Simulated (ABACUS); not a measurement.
# Energy of LaP along an even scaling of the cell

System: LaP (2 atoms in the cell).
Method: Kohn-Sham DFT of a periodic cell, PBE, PseudoDojo NC SR 0.4.1 PBE standard, no spin polarisation (ABACUS 3.10.1).

The 7 runs differ only in the geometry, by an even scaling of the cell at fixed fractional positions. The structure derives from an entry of the Crystallography Open Database.

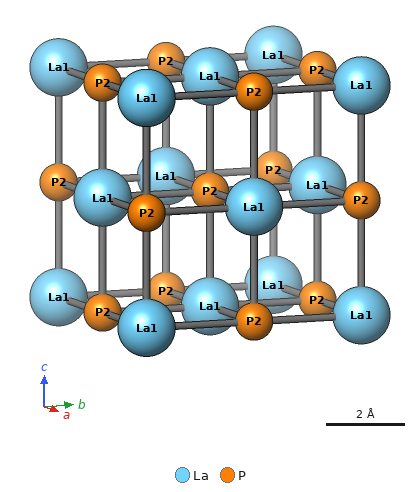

Figure 1. The structure of run 4 (ball-and-stick view of the cell 4 times as large as that of the calculation, set on its symmetry axes, seen slightly off an axis; atoms are numbered from 1 in the order of the input).

### The input of run 4
```
INPUT_PARAMETERS
suffix              LaP
calculation         scf
basis_type          lcao
pseudo_dir          ./
orbital_dir         ./
symmetry            1
dft_functional      pbe
ecutwfc             111
pseudo_rcut         10
nspin               1
nbands              12
ks_solver           genelpa
smearing_method     fd
smearing_sigma      0.00367493
scf_thr             1e-07
scf_nmax            100
mixing_type         broyden
mixing_beta         0.7
cal_force           1
cal_stress          1
out_mul             1
out_chg             1
out_pot             2
out_elf             1
```

### File STRU of run 4
```
ATOMIC_SPECIES
La 138.9055 La.upf
P 30.9738 P.upf

NUMERICAL_ORBITAL
La_confined-atom_8au_3s2p2d1f.orb
P_confined-atom_7au_2s2p1d.orb

LATTICE_CONSTANT
1.8897261246

LATTICE_VECTORS
0.0000000000 3.0125000000 3.0125000000
3.0125000000 0.0000000000 3.0125000000
3.0125000000 3.0125000000 0.0000000000

ATOMIC_POSITIONS
Direct

La
0.0
1
0.0000000000 0.0000000000 0.0000000000 1 1 1

P
0.0
1
0.5000000000 0.5000000000 0.5000000000 1 1 1
```

### File KPT of run 4
```
K_POINTS
0
Gamma
8 8 8 0 0 0
```

Command:
```bash
OMP_NUM_THREADS=1 mpirun -np 4 abacus > log
```

Lattice vectors (Å) and fractional positions of run 4:
```
   0.000000    3.012500    3.012500
   3.012500    0.000000    3.012500
   3.012500    3.012500    0.000000
La  0.000000  0.000000  0.000000
P   0.500000  0.500000  0.500000
```

Run 3 differs from it as follows:
```diff
-out_chg             1
-out_pot             2
-out_elf             1
-0.0000000000 3.0125000000 3.0125000000
-3.0125000000 0.0000000000 3.0125000000
-3.0125000000 3.0125000000 0.0000000000
+0.0000000000 2.9922812700 2.9922812700
+2.9922812700 0.0000000000 2.9922812700
+2.9922812700 2.9922812700 0.0000000000
```

### Results, with one run withheld

| run | volume per atom (Å³) | free energy per atom, from the lowest run given (meV) | pressure (GPa) |
| --- | --- | --- | --- |
| 1 | 25.699 | 45.84 | 7.04 |
| 2 | 26.245 | 25.26 | 5.06 |
| 3 | 26.792 | ? | ? |
| 4 | 27.339 | 2.87 | 1.61 |
| 5 | 27.886 | 0.00 | 0.10 |
| 6 | 28.432 | 2.04 | −1.27 |
| 7 | 28.979 | 8.55 | −2.52 |

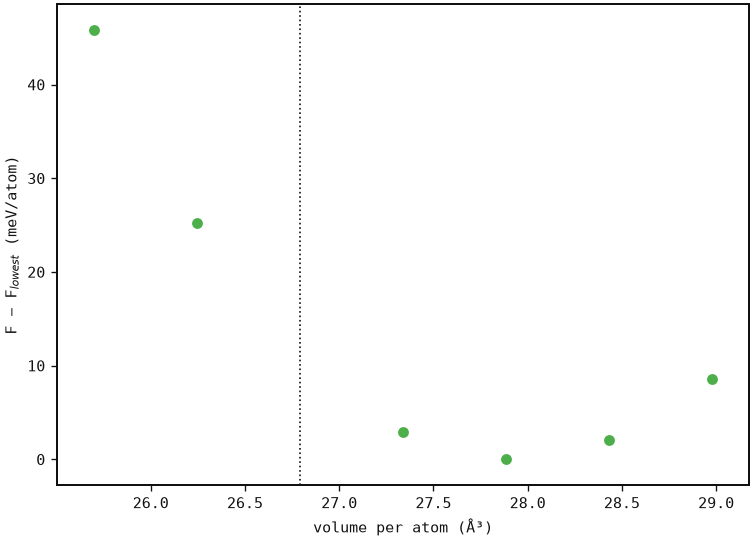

Figure 2. Free energy per atom of the runs given; the dotted line marks run 3.

Estimate the energy of run 3 from the others.

A cubic polynomial in V^(−2/3) (the Birch–Murnaghan form), fitted to the 6 runs given, misses them by under 0.01 meV per atom. With x = V^(−2/3) − 0.11006 Å⁻², it reads F = 2.4021 + 3409 x + 1.2028e+06 x² − 1.7699e+06 x³ (meV per atom). At run 3 it gives 11.11 meV per atom, and the run itself gives 11.13. The slope of the fit gives a pressure −dF/dV of 3.25 GPa there, and the run prints 3.25 GPa. The fit has its minimum at 27.924 Å³ per atom, where V d²F/dV² gives 72.9 GPa: the bulk modulus at this level, since symmetry fixes the shape and the positions.

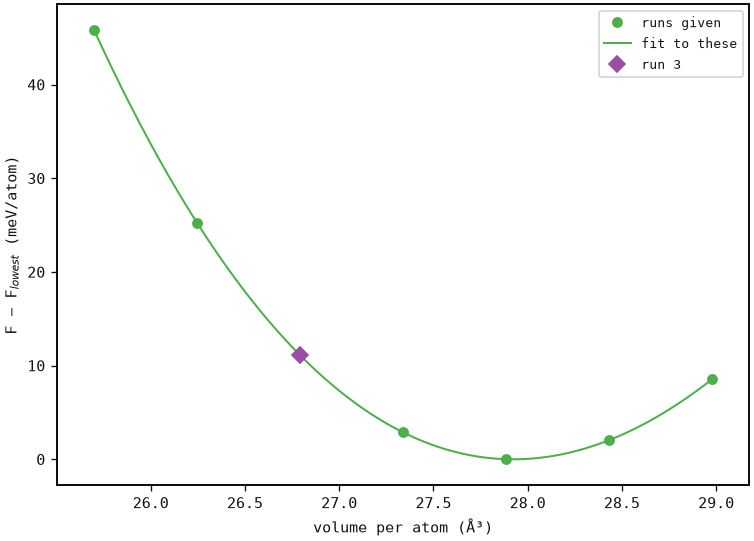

Figure 3. The fit and the withheld run.

### Some lines of the output (run 3)
```
[...]
 E_Fermi        0.6647324309         9.0441487061
 E_Fermi        0.6959753748         9.4692307653
 E_Fermi        0.6868224191         9.3446984133
 E_Fermi        0.6892766005         9.3780892648
 E_Fermi        0.6892763109         9.3780853245
 E_Fermi        0.6893307767         9.3788263704
 E_Fermi        0.6893268176         9.3787725042
 E_Fermi        0.6893283135         9.3787928568
 E_KS(sigma->0) -84.2828657040       -1146.7272173431
 E_Fermi        0.6893283704         9.3787936302
 final etot is -1146.7286544 eV
 EFERMI = 9.3787936302 eV
 TOTAL-PRESSURE: 32.538381 KBAR
 !FINAL_ETOT_IS -1146.7286543638460898 eV
```

Notes: Points of doubt noted for this run: home made orbitals.

Wall times with 2 atoms in the input: PBE equation of state (6 runs), 4 to 4.4 s each; PBE single point, 4.8 s. They ran on 4 MPI ranks of Intel Xeon Platinum 8581C (Emerald Rapids). The times give a sense of scale, and aren't a controlled comparison. The hosts were shared with other jobs, which can slow a run.
